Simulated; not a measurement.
**TaTe4: one candidate structure**

Aim: relax TaTe4 from this start, structure reported for this formula (P4cc, No. 103), and see where it ends.

Method: DFT PBE, scalar-relativistic, plane waves, PAW.

## Step 1: The system as given

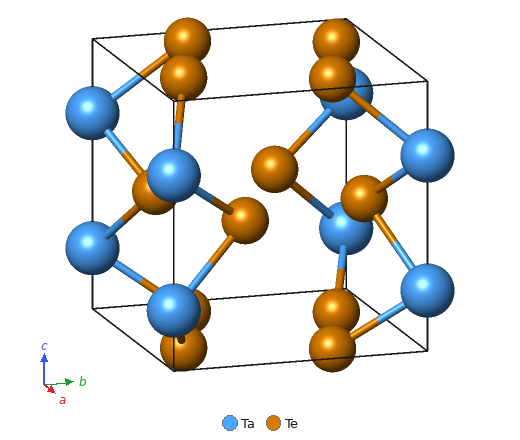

The starting structure, seen slightly off an axis (tantalum blue, tellurium orange). Atoms on the faces are drawn again on the opposite ones.

Structure file:

```xyz
10
Lattice="6.5140 0.0000 0.0000 0.0000 6.5140 0.0000 0.0000 0.0000 6.8090" Properties=species:S:1:pos:R:3 pbc="T T T"
Ta    0.0000    0.0000    1.5286
Ta    0.0000    0.0000    4.9331
Te    0.9380    2.1366    0.0000
Te    4.3774    0.9380    0.0000
Te    5.5760    4.3774    0.0000
Te    2.1366    5.5760    0.0000
Te    5.5760    2.1366    3.4045
Te    2.1366    0.9380    3.4045
Te    0.9380    4.3774    3.4045
Te    4.3774    5.5760    3.4045
```

## Step 2: A first look at the start

Input file input.yaml:

```yaml
crystal:
  lattice:
    - [6.514, 0.0, 0.0]
    - [0.0, 6.514, 0.0]
    - [0.0, 0.0, 6.809]
  atoms:
    - { symbol: Ta, position: [0.0, 0.0, 0.2245] }
    - { symbol: Ta, position: [0.0, 0.0, 0.7245] }
    - { symbol: Te, position: [0.144, 0.328, 0.0] }
    - { symbol: Te, position: [0.672, 0.144, 0.0] }
    - { symbol: Te, position: [0.856, 0.672, 0.0] }
    - { symbol: Te, position: [0.328, 0.856, 0.0] }
    - { symbol: Te, position: [0.856, 0.328, 0.5] }
    - { symbol: Te, position: [0.328, 0.144, 0.5] }
    - { symbol: Te, position: [0.144, 0.672, 0.5] }
    - { symbol: Te, position: [0.672, 0.856, 0.5] }
basis:
  ecutwfc: 420
kpoints:
  mp_grid: { grid: [4, 4, 4] }
hamiltonian:
  xc: pbe
scf:
  occupations: { method: gaussian, width: 0.1 }
  lower_state_search: "off"
output:
  forces: true
  stress: true
  eigenvalues: true
```

Run with:

```
dft run input.yaml --threads 1 --pin off --max-ram 2560MiB --backend cpu --events-out ev --progress --plain --runs-dir out
```

What it wrote (excerpt; [...] marks lines left out):

```text
Warning: RAYON_NUM_THREADS=1 ignored (pool sized by the plan → 1); use --threads N
[...]
Pseudopotentials: kind: paw
Pseudopotential: Ta, paw, valence charge 13, recommended cutoff 420 eV (normal), Ta.paw
Pseudopotential: Te, paw, valence charge 16, recommended cutoff 420 eV (normal), Te.paw
Functional definition: PBE
[...]
Crystal: 10 atoms, lattice volume = 288.921 Å³
Basis set: ecut = 420 eV, 5651 PW (Γ), exchange–correlation on 90×90×96 points (8 copies of the dense FFT grid, shifted against one another)
Bands: 93, of which v1, the nominal top of the filled ones, is band 77 counted from 1 (76 counted from 0)
Symmetry: 8 space group operations
Space group: P4cc (ITA 103), of the structure as read, at distance tolerance 6.6e-5 Å
[...]
Entropy (-TS):   -0.021511 eV (-2.151 meV/atom)
Fermi energy:    11.261822 eV
[...]
--- Forces (eV/Å), atoms counted from 1 ---
  atom   1  Ta    -0.00000000    -0.00000000     1.94584418
  atom   2  Ta    -0.00000000     0.00000000     1.94584418
  atom   3  Te     0.19421899     0.00182168    -0.48645442
  atom   4  Te    -0.00182168     0.19421899    -0.48645442
  atom   5  Te    -0.19421899    -0.00182168    -0.48645442
  atom   6  Te     0.00182168    -0.19421899    -0.48645442
  atom   7  Te    -0.19421899     0.00182168    -0.48645442
  atom   8  Te     0.00182168     0.19421899    -0.48645442
[...]
--- Stress (GPa, compression-positive) ---
        3.151091       0.000000       0.000000
        0.000000       3.151091       0.000000
        0.000000       0.000000       2.059205
  P = ⅓ Tr σ = 2.7871 GPa (27.871 kbar)
--- Band table (eV; the first three rows and the last of 18) ---
[...]
```

Run time: 40 s. Hardware: 1 thread of Intel Xeon Platinum 8488C (Sapphire Rapids), shared host; peak memory 0.71 GiB.

The probe gives pressure 2.8 GPa, largest force 1.95 eV/Å, gap on this mesh none (metal). With stress or forces this large, a rough relaxation on a coarse mesh goes ahead of the careful one.

(Continued in part 2 of 3.)
